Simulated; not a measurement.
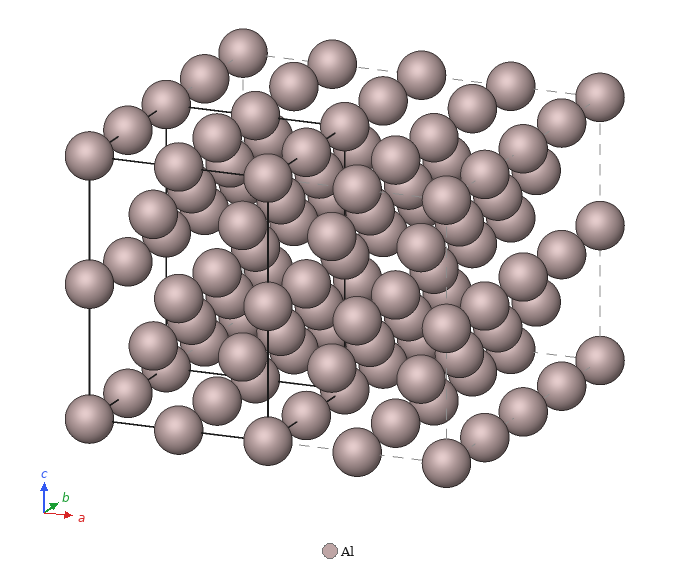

This spheres-only model is shown from a general direction. Solid lines give the conventional unit cell, repeated here 2×2×1 times.

- The element is aluminium.
- Space group: I4mm (No. 107). Lattice: body-centred tetragonal.
- The cell holds 16 atoms.
- The neighbours of Al are twelve Al in a cuboctahedral arrangement.

The cell started as a structure as deposited in the Crystallography Open Database. The cell was then strained or its atoms displaced on purpose. A calculation with the program used it as input.

The PBEsol+D3(BJ) single point behind this took 24 s (wall time) on one thread of Intel Xeon 6975P-C (Granite Rapids). Shared host; development build.
